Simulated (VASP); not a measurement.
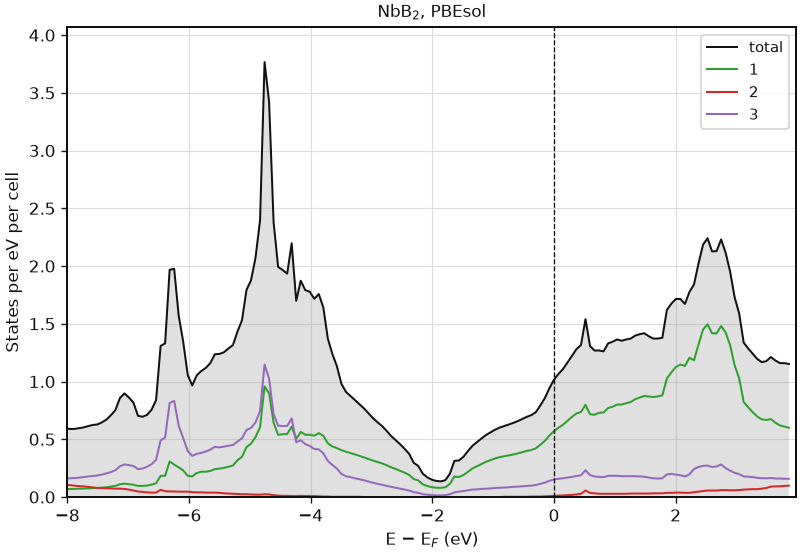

Density of states. Energies are counted from the Fermi level. The partial curves are projected inside the PAW spheres; the rest of the total lies in parts that aren't drawn and between the spheres.

Calculation on AlB2-type NbB₂, space group P6/mmm, 3 atoms in the cell; a = 3.096 Å, c = 3.288 Å (hexagonal axes).

Level of theory: PBEsol, VASP PAW PBE potentials, release 64 (Nb_sv, B), no spin polarisation, no spin-orbit coupling, 15×15×12 k mesh in the self-consistent step, 520 eV cutoff, Gaussian smearing of 0.3 eV; code VASP 6.6.1.

The numbered curves are projections. Which is which? The candidates: B p, B s, Nb d.

1 is Nb d; 2 is B s; 3 is B p.

Metal or insulator, and how many states lie at the Fermi level?

It is a metal. The density of states at the Fermi level is about 0.99 per eV and cell (mean within 0.25 eV), or 0.33 per atom.

The density of states was taken on a 23×23×18 mesh with the tetrahedron method. The PAW data sets were made with another functional. The cell was derived from a database entry in an earlier step, so it needn't be the measured one.

The VASP run behind this (3 atoms in its input) needed 2.2 min of wall time on one MPI rank of Intel Xeon 6975P-C (Granite Rapids). The command was `mpirun -np 1 vasp_std > vasp.out`. The host was shared with other jobs.
